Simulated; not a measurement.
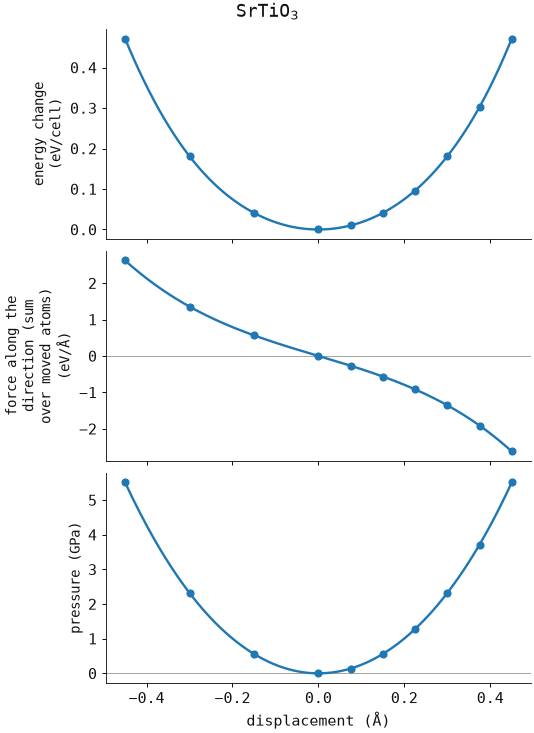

The figure shows the energy change, force along the direction (sum over moved atoms) and pressure against displacement for SrTiO₃, space group Pm-3m (No. 221).

The given structure:
```xyz
5
Lattice="3.8911 0.0000 0.0000 0.0000 3.8911 0.0000 0.0000 0.0000 3.8911" Properties=species:S:1:pos:R:3 pbc="T T T"
Sr    0.0000    0.0000    0.0000
Ti    1.9456    1.9456    1.9456
O     0.0000    1.9456    1.9456
O     1.9456    0.0000    1.9456
O     1.9456    1.9456    0.0000
```

Method: one atom of a crystal moved along a line, all else fixed, by plane-wave density functional theory with PAW datasets, free energies less that of the undisturbed cell, pressure positive in compression; scalar-relativistic. Level: PBEsol, no spin polarisation.

- wave cutoff: 420 eV
- k mesh: 8×8×8
- occupations: Gaussian
- smearing width: 0.05 eV
- k shift: (0, 0, 0) (mesh steps)
- start: relaxed
- moved atom: 1
- direction: (0, −0.7071, −0.7071) (Cartesian unit vector)

The points at displacement −0.3, 0.15 and 0.45 follow from computed ones by symmetry.

Is the starting structure at a minimum along this coordinate?

Yes: the energy rises on both sides of the starting structure, which is therefore a minimum along this path.

What does the force along the direction (sum over moved atoms) do across the range?

It falls from 2.62 eV/Å at displacement −0.450 Å to −2.62 eV/Å at 0.450 Å, and changes sign near 0.00 Å.

How does the pressure vary with displacement?

It goes from 5.510 GPa at displacement −0.450 Å to 5.510 GPa at 0.450 Å, not monotonically, with a low of −0.002 GPa at 0.000 Å.

Run times: 7 of the runs behind this (PBEsol single point; inputs of 5 atoms) took 4.3 to 17 s of wall time each (median 17 s), on one thread of Arm Neoverse V1. Launch command: `dft run input.yaml --threads 1 --pin off --max-ram 2560MiB --backend cpu --events-out ev --progress --plain --runs-dir out`. The hosts were shared, and the program was a development build.
